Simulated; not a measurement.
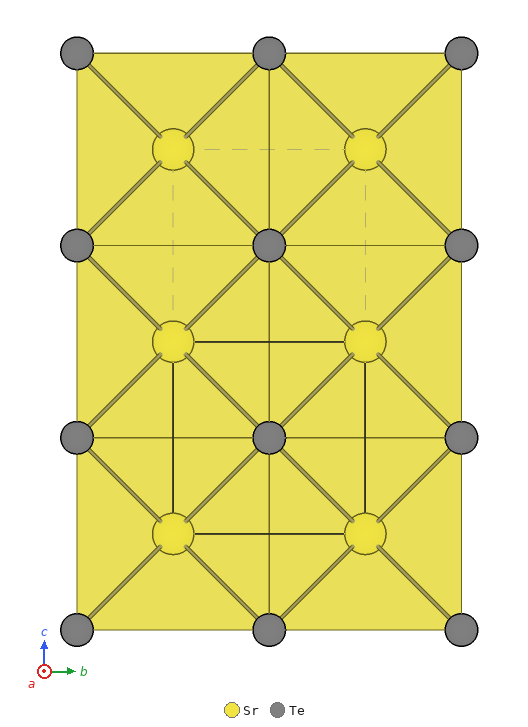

The image is a polyhedral drawing of a crystal, viewed along the a axis. Solid lines give the conventional unit cell, repeated here 1×1×2 times. Some atoms of the next cells are drawn as well.

Unit-cell dimensions: a = 4.24 Å, b = 4.24 Å, c = 4.24 Å, α = 90.00°, β = 90.00°, γ = 90.00°.

The bonds drawn are Sr–Te up to 4.33 Å (cut-off distances).

The composition is SrTe.

Describe the environment of the Sr atoms.

Answer. Eight Te in a cubic arrangement at about 3.7 Å.

Describe the environment of the Te atoms.

Answer. Each Te has eight Sr in a cubic arrangement at about 3.7 Å.

In how many dimensions do the bonds extend?

Answer. The bonds build a three-dimensional framework.

Provenance: a structure listed in the Materials Project. The cell was then strained or its atoms displaced on purpose. It was the input of a calculation with the program.

At this level of theory the cell isn't at rest (stretched, at -5 GPa), so its distances can differ from those at equilibrium, the more so the softer the solid.

Timing: the PBEsol single point behind this (2 atoms in its input) took 4.5 s of wall time on one thread (processor not recorded). The program was a development build.
